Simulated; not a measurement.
TiPd3: several calculations on one system

### Relaxation

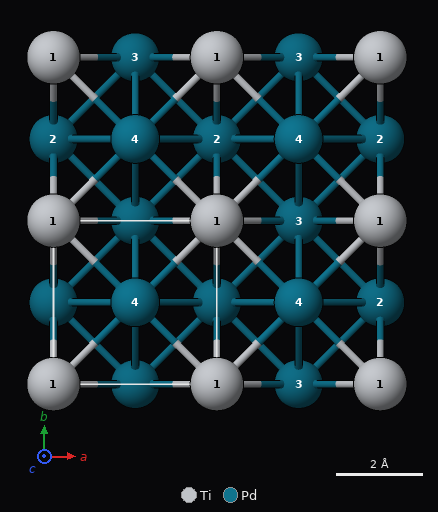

Starting structure of a crystal of TiPd₃ (set up in Pm-3m) (coarse preliminary run). A ball-and-stick model of the cell of the calculation, repeated 2 × 2 × 1 with one cell outlined, seen along the c axis.

Theory: DFT PBEsol, scalar-relativistic, plane waves, PAW.

The input:
```yaml
crystal:
  lattice:
    - [3.82, 0.0, 0.0]
    - [0.0, 3.82, 0.0]
    - [0.0, 0.0, 3.82]
  atoms:
    - { symbol: Ti, position: [0.0, 0.0, 0.0] }
    - { symbol: Pd, position: [0.0, 0.5, 0.5] }
    - { symbol: Pd, position: [0.5, 0.0, 0.5] }
    - { symbol: Pd, position: [0.5, 0.5, 0.0] }
basis:
  ecutwfc: 420
kpoints:
  mp_grid: { grid: [6, 6, 6] }
hamiltonian:
  xc: pbesol
scf:
  occupations: { method: gaussian, width: 0.1 }
output:
  forces: true
  stress: true
  eigenvalues: true
relax:
  adjacent_minimum: "off"
  f_tol: 0.05
  max_steps: 80
  cell: { stress_tol: 0.5 }
```

Launched with:
```bash
dft run input.yaml --threads 1 --pin off --max-ram 2560MiB --backend cpu --events-out ev --progress --plain --runs-dir out
```

Question: Where does the relaxation end?

Answer: No atom moves by more than 0.005 Å relative to the cell. Cell: a = b = c 3.820 → 3.870 Å (+1.3 %). Volume +3.9 %. Near-neighbour distances that change, for instance: Ti1–Pd2 2.701 → 2.736 Å, Pd2–Pd3 2.701 → 2.736 Å. The space group stays Pm-3m (No. 221). Over 2 accepted moves (3 points after the start) the energy falls by 13.2 meV per atom. All forces vanish by symmetry, so only the cell relaxes. Pressure: 8.38 GPa at the start and −0.37 GPa at the end. At 1 point the geometry stayed and the basis and grid were re-selected for the new cell (energy shift of 0.1 meV per atom at most each time). Cost: 8.9 s on 1 thread of Arm Neoverse V2, on a shared host, peak memory 0.34 GiB.

History of the run:

| step | E − E(0), meV/atom | pressure, GPa | volume, Å³/atom | note |
| --- | --- | --- | --- | --- |
| 0 | 0.00 | 8.38 | 13.936 |  |
| 1 | -7.58 | -4.74 | 14.815 |  |
| 2 | -13.02 | -0.36 | 14.485 |  |
| 3 | -13.16 | -0.37 | 14.485 | same geometry, new basis |

The end point in the same view:

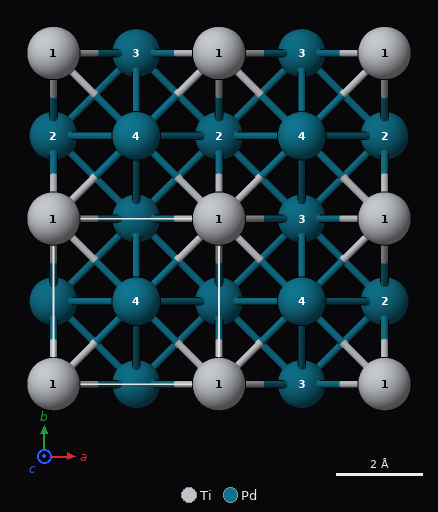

### Relaxation

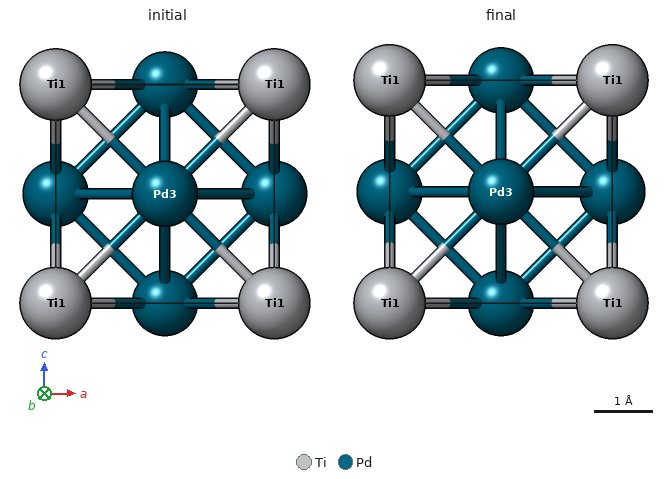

The structure of a crystal of TiPd3 (set up in Pm-3m) (coarse preliminary run) before (left) and after (right) a relaxation, at one scale.

A ball-and-stick model of the cell of the calculation, seen along the b axis.

These are results of an electronic-structure code, DFT r2SCAN, scalar-relativistic, plane waves, PAW, not measurements. Set-up: plane-wave cutoff 500 eV; k-point mesh 6 × 6 × 6; occupations gaussian; smearing width 0.1 eV; no spin polarisation; cell and atoms relaxed; force threshold 0.05 eV/Å; at most 80 steps.

### Summarise the run.

Over 3 accepted moves (4 points after the start) the energy falls by 0.125 eV per cell of the calculation. All forces vanish by symmetry, so only the cell relaxes. Pressure: 12.98 GPa at the start and 0.12 GPa at the end. The SCF was repeated once at an unchanged geometry on a basis and grid sized afresh for the cell, which shifted the energy by 5.2 meV per cell of the calculation at most. No atom moves by more than 0.005 Å relative to the cell. The volume changes by +5.8 %, with a = b = c 3.820 → 3.892 Å (+1.9 %). Among the contacts that change: Pd–Ti 2.701 → 2.752 Å, Pd–Pd 2.701 → 2.752 Å. The space group stays Pm-3m (No. 221).

### Series

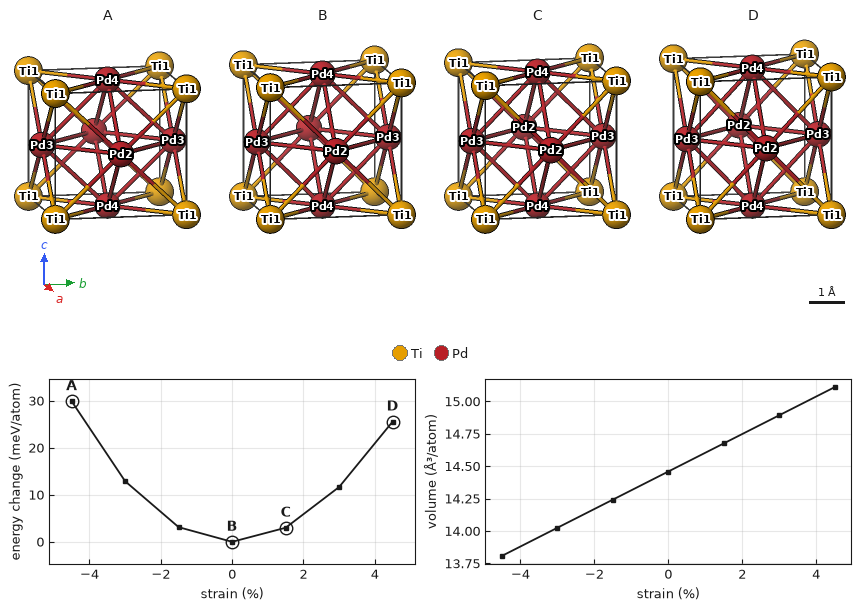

Members of a series of calculations on crystalline TiPd₃ (set up in Pm-3m), marked on the first curve. Style: ball-and-stick. Shown: the cell of the calculation, slightly off an axis.

These are results of an electronic-structure code, DFT PBEsol, scalar-relativistic, plane waves, PAW, not measurements. Settings: plane-wave cutoff 420 eV; k-point mesh 14 × 14 × 14; occupations gaussian; smearing width 0.1 eV; no spin polarisation.

**Describe the series.**

Strain along c alone, the other axes held, atoms relaxed. A (strain −4.5 %): energy change 29.9 meV/atom, volume 13.81 Å³ per atom. B (strain 0.0 %): energy change 0.0 meV/atom, volume 14.46 Å³ per atom. C (strain 1.5 %): energy change 3.0 meV/atom, volume 14.68 Å³ per atom. D (strain 4.5 %): energy change 25.6 meV/atom, volume 15.11 Å³ per atom. The rest compares A with D. The volume changes by +9.4 %, with a = b unchanged at 3.867 Å, c 3.693 → 4.041 Å (+9.4 %). Some distances before and after: Pd–Pd 2.674 → 2.797 Å, Pd–Ti 2.674 → 2.797 Å.
